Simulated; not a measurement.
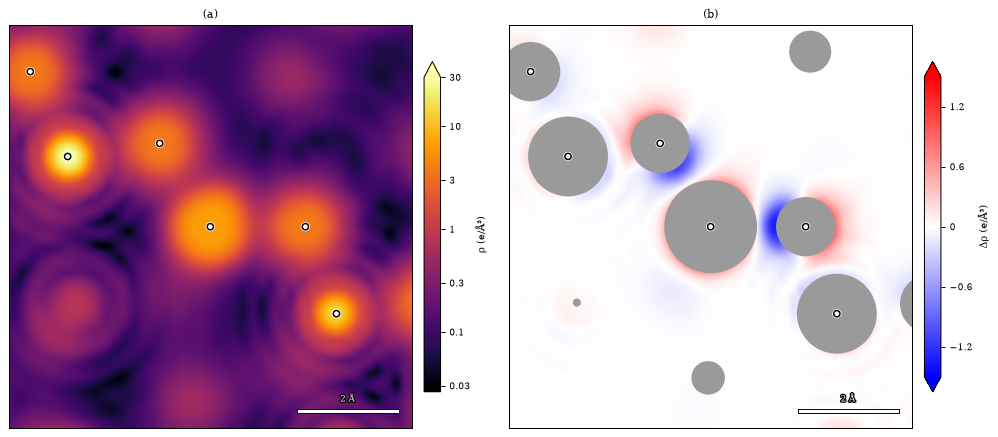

A point defect in Al2GaN3, in a 48-site supercell (relaxed): (a) valence pseudo-density and (b) its difference from the perfect crystal, on a plane through the defect site (centre) and two of its neighbours; periodic copies of the defect may show near the edges. Circles mark nuclei; grey discs cover the cores in (b).

Host space group Cm; k mesh 2×2×1, Gaussian smearing of 0.05 eV; spin-polarised. The host cell comes from a database of computed structures, not from a measurement. Periodic copies of the defect are only 6.3 Å apart, so its states may overlap. The defect started at one place with small seeded moments; other sites and spin states weren't tried.

Computed with DFT PBE, scalar-relativistic, plane waves, PAW.

Question: Which defect is it: a nitrogen vacancy, Mo on an aluminium site or an aluminium vacancy?

Answer: Mo on an aluminium site: the site holds an atom whose density differs from that of its host twins. Counted by group (filled d shells left out), the cell holds 3 valence electrons more than the perfect one, and a moment of 1.0 μB.

Time and hardware: 3 timed runs behind this (inputs of 48 atoms) took 12 s to 6.2 min of wall time each, on 4 threads of Arm Neoverse N1. Launch command: `dft run input.yaml --threads 4 --pin off --max-ram 10240MiB --backend cpu --events-out ev --progress --plain --runs-dir out`. The machines were shared with other jobs. The program was a development build.
